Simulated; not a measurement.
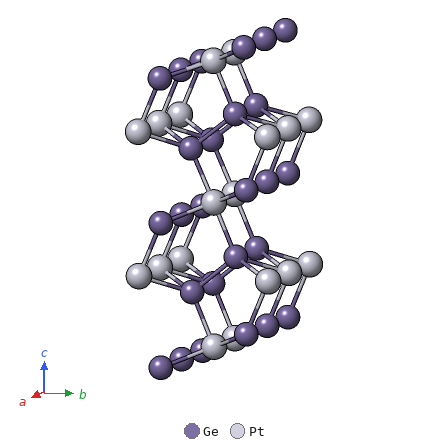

System: CH on a slab of content Ge₂Pt. The picture shows the clean slab (repeated in the plane, vacuum cut away).

Starting cell:
```xyz
15
Lattice="2.9981 0.0000 0.0000 0.0000 5.8248 0.0000 0.0000 0.0000 31.1476" Properties=species:S:1:pos:R:3 pbc="T T T"
Ge    0.0000    0.9861    8.4999
Pt    1.4990    2.9124    9.3007
Ge    0.0000    4.8387   10.1018
Ge    1.4990    1.9263   11.6364
Pt    0.0000    0.0000   12.4372
Ge    1.4990    3.8985   13.2380
Ge    0.0000    0.9861   14.7730
Pt    1.4990    2.9016   15.5601
Ge    0.0000    4.8332   16.3478
Ge    1.4990    1.8661   17.8697
Pt    0.0000   -0.0369   18.7010
Ge    1.4990    3.8671   19.4373
Ge    0.0000    0.9445   21.0539
Pt    1.4990    2.8857   21.7080
Ge    0.0000    4.7226   22.5446
```

Computed with an electronic-structure code: adsorption at several starting sites on a slab cut from the named crystal, one adsorbate a surface cell, the lower planes held, the adsorption energy counts from the clean slab and the free, spin-polarised adsorbate, negative where bound, plane waves with PAW datasets, Γ-centred k mesh. Level: PBE, no spin polarisation.

- crystal formula: Ge2Pt
- crystal space group number: 58
- Miller index h: 0
- Miller index k: 1
- Miller index l: 0
- top plane: Ge
- bottom plane: Ge
- planes: 15
- surface cell: (1, 1)
- slab thickness as cut: 14.15 Å
- vacuum: 17 Å
- surface area: 17.46 Å²
- wave cutoff: 420 eV
- k mesh: 10×5×1
- occupations: Gaussian
- smearing width: 0.1 eV
- boundary: dipole corrected
- adsorbate: CH

Sites are named by a rule of distances and placed in fractions of the cell vectors a and b; the slab's top layers relax too; key: 1 = top site at (0.00, 0.81); 2 = hollow site at (0.00, 0.60).

What does the calculation give for the adsorption energy of each starting site?

Among these starts the lowest is no. 2, at −4.830 eV; no. 1 is 1.664 eV higher. The height over highest slab atom, in Å, is 1.797 for no. 1 and −0.252 for no. 2. The lateral move, in Å, is 0.06 for no. 1 and 0.30 for no. 2. The dipole change, in e Å, is 0.030 for no. 1 and 0.024 for no. 2.

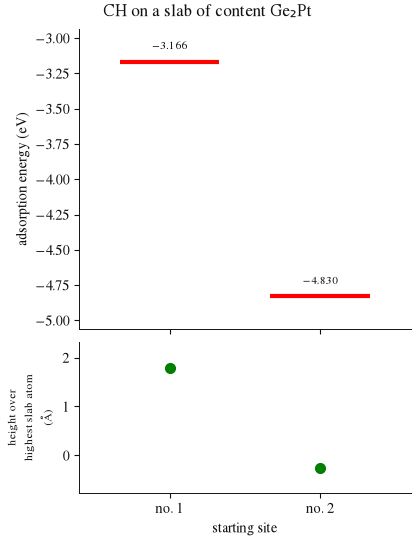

Limits of the calculation: xc potential rough in thin density.

Time and hardware: 3 timed runs behind this (PBE relaxation; inputs of 15 to 17 atoms) took 3 to 15 min of wall time each, on 4 threads of Intel Xeon Platinum 8259CL (Skylake/Cascade Lake). Launch command: `dft run input.yaml --threads 4 --pin off --max-ram 10240MiB --backend cpu --events-out ev --progress --plain --runs-dir out`. The hosts were shared, and the program was a development build.
